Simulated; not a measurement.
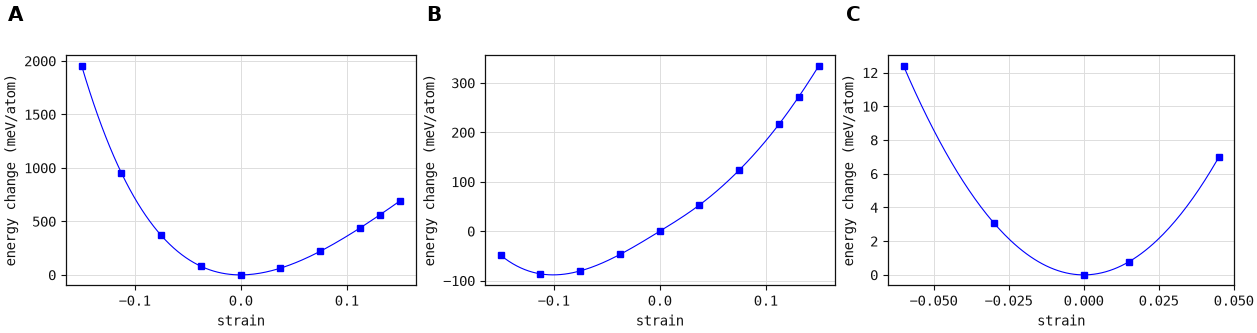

Each panel shows the energy change against strain for one of these solids: GePt₂, P-62m (No. 189), 15.2 Å³/atom, strain pattern [1, 1, 0, 0, 0, 0]; TaRu, P4/mmm (No. 123), 15.5 Å³/atom, strain pattern [0, 0, 0, 0, 0, 1]; W, Fm-3m (No. 225), 16.7 Å³/atom, strain pattern [0, 1, 0, 0, 0, 0].

Computed with an electronic-structure code: homogeneous strain of a crystal along one Voigt pattern with engineering shear, fractional coordinates fixed, by plane-wave density functional theory with PAW datasets, free energies less that of the undisturbed cell, pressure positive in compression; scalar-relativistic. Level: PBEsol, no spin polarisation.

Question: Match the panels to the solids.

Answer: A is GePt₂ (energy change from 0 meV/atom to 1954 meV/atom); B is W (energy change from −86 meV/atom to 334 meV/atom); C is TaRu (energy change from 0.00 meV/atom to 12.40 meV/atom).

For W, limits of the calculation: reference crystal is not relaxed.

Cost: 25 of the runs behind this (PBEsol single point) needed 2.9 to 82 s of wall time each (median 20 s), on 1 to 2 threads of various Arm Neoverse and Intel Xeon processors. The hosts were shared, and the program was a development build.
